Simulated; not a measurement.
A series of calculations on Li₃Au

## 1. Vibrations

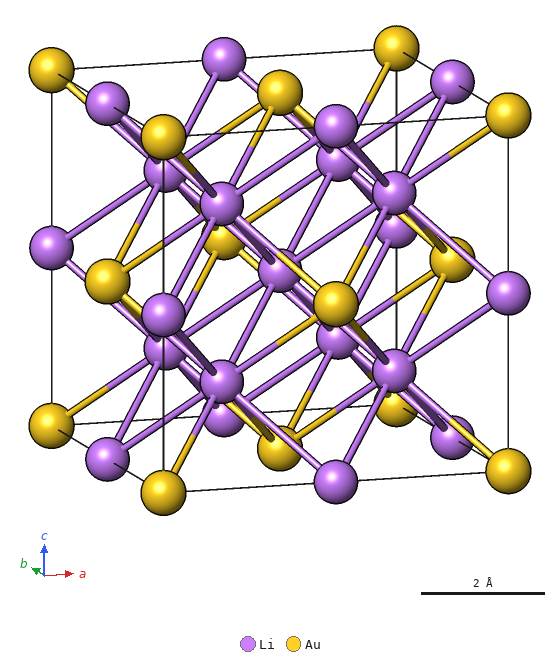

Lattice vibrations of a crystal of Li$_{3}$Au relaxed at 5 GPa, space group Fm-3m (No. 225), at the zone centre. A ball-and-stick model of the conventional cell (4 times the calculation's cell), seen slightly off an axis. Lengths and directions refer to the drawn axes.

Computed with an electronic-structure code, DFT LDA, scalar-relativistic, plane waves, PAW.

The input:
```yaml
crystal:
  lattice:
    - [0.0, 2.9533270469, 2.9533270469]
    - [2.9533270469, 0.0, 2.9533270469]
    - [2.9533270469, 2.9533270469, 0.0]
  atoms:
    - { symbol: Li, position: [0.25, 0.25, 0.25] }
    - { symbol: Li, position: [0.75, 0.75, 0.75] }
    - { symbol: Li, position: [0.5, 0.5, 0.5] }
    - { symbol: Au, position: [0.0, 0.0, 0.0] }
basis:
  ecutwfc: 420
kpoints:
  mp_grid: { grid: [12, 12, 12] }
hamiltonian:
  xc: lda
scf:
  occupations: { method: fermi_dirac, width: 0.15 }
output:
  eigenvalues: true
phonons:
  method: dfpt
  eigenvectors: true
```

Run as
```bash
dft run input.yaml --threads 1 --pin off --max-ram 3072MiB --backend cpu --events-out ev --progress --plain --runs-dir out
```

The frequencies depend somewhat on the k-mesh and the smearing.

### List the optical modes.

The calculation's cell holds 4 atoms, so there are 9 optical modes, in 3 levels. The optical modes span 2T₁u + T₂g. No level is unstable.

```
level  symmetry  frequency (cm⁻¹)         activity
    1       T₁u               230  infrared-active
    2       T₁u               427  infrared-active
    3       T₂g               441     Raman-active
```

In this calculation the crystal has no gap, so free carriers would screen its infrared response.

The modes drawn as arrows (one member of each degenerate set):

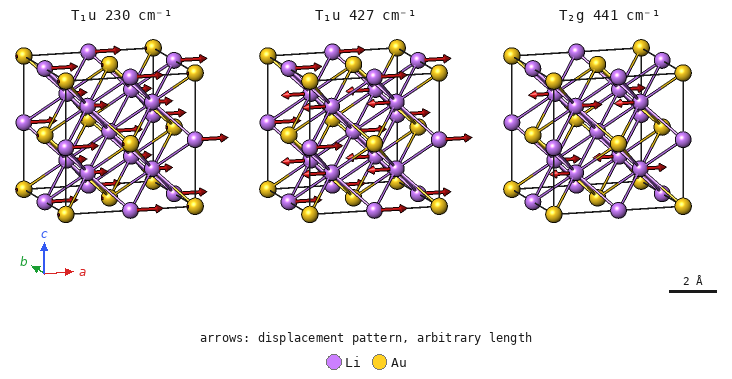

## 2. One mode

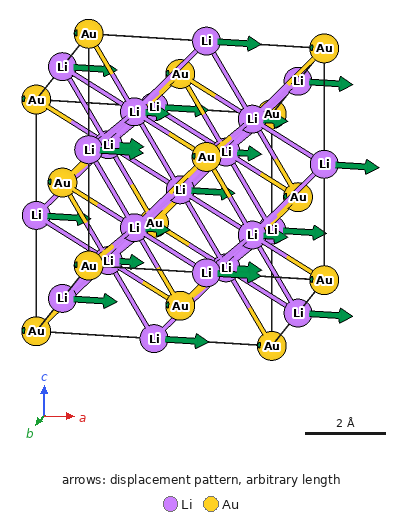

One vibrational mode of solid Li3Au at the zone centre. The green arrows are the displacements of the atoms (eigenvector over the root of the mass), of arbitrary overall length and sign. Style: ball-and-stick. Shown: the conventional cell (4 times the calculation's cell), from a free direction. Lengths and directions refer to the drawn axes.

These are results of DFT LDA, scalar-relativistic, plane waves, PAW, not measurements. Set-up: plane-wave cutoff 420 eV; k-point mesh 12 × 12 × 12; occupations fermi dirac; smearing width 0.15 eV; no spin polarisation.

The frequencies depend somewhat on the k-mesh and the smearing.

> Describe the mode and give its frequency.

This is the T₁u mode (triply degenerate; one member of the set is drawn) at 186 cm⁻¹, the lowest optical level, infrared-active by symmetry. The Li (4b) and Li (8c) sublattices move against the Au sublattice, along a; the kinetic energy is shared as Li 91 %, Au 9 %. In this calculation the crystal has no gap, so free carriers would screen its infrared response.

## 3. One mode

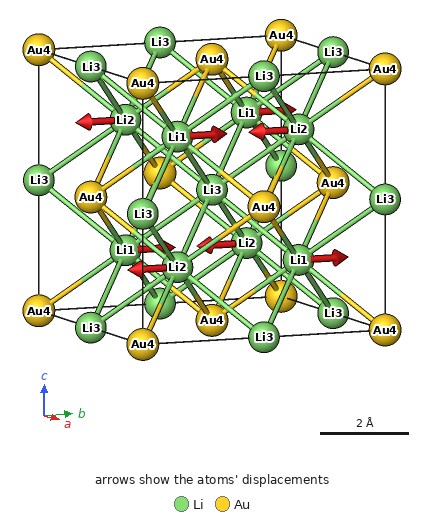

One vibrational mode of crystalline Li3Au at 0.98 times its rest volume at the zone centre. Displacements are drawn as red arrows; their common scale and sign are arbitrary. The picture is a ball-and-stick view of the conventional cell (4 times the calculation's cell), seen slightly off an axis. Lengths and directions refer to the drawn axes.

The calculation used an electronic-structure code, DFT LDA, scalar-relativistic, plane waves, PAW.

Input file:
```yaml
crystal:
  lattice:
    - [0.0, 3.0301024432, 3.0301024432]
    - [3.0301024432, 0.0, 3.0301024432]
    - [3.0301024432, 3.0301024432, 0.0]
  atoms:
    - { symbol: Li, position: [0.25, 0.25, 0.25] }
    - { symbol: Li, position: [0.75, 0.75, 0.75] }
    - { symbol: Li, position: [0.5, 0.5, 0.5] }
    - { symbol: Au, position: [0.0, 0.0, 0.0] }
basis:
  ecutwfc: 420
kpoints:
  mp_grid: { grid: [12, 12, 12] }
hamiltonian:
  xc: lda
scf:
  occupations: { method: fermi_dirac, width: 0.15 }
output:
  eigenvalues: true
phonons:
  method: dfpt
  eigenvectors: true
```

Command:
```bash
dft run input.yaml --threads 1 --pin off --max-ram 3072MiB --backend cpu --events-out ev --progress --plain --runs-dir out
```

The frequencies depend somewhat on the k-mesh and the smearing.

**What mode is this, and where does it lie in the spectrum?**

This is the T₂g mode (triply degenerate; one member of the set is drawn) at 402 cm⁻¹, the highest optical level, Raman-active by symmetry. The Li (4b) and Au atoms stay at rest; atoms of one kind move against one another, with no net shift of their sublattice.

Timing: 3 timed runs behind this (LDA phonon) took 57 to 60 s of wall time each, on one thread of Arm Neoverse V1. The hosts were shared with other jobs. The program was a development build.
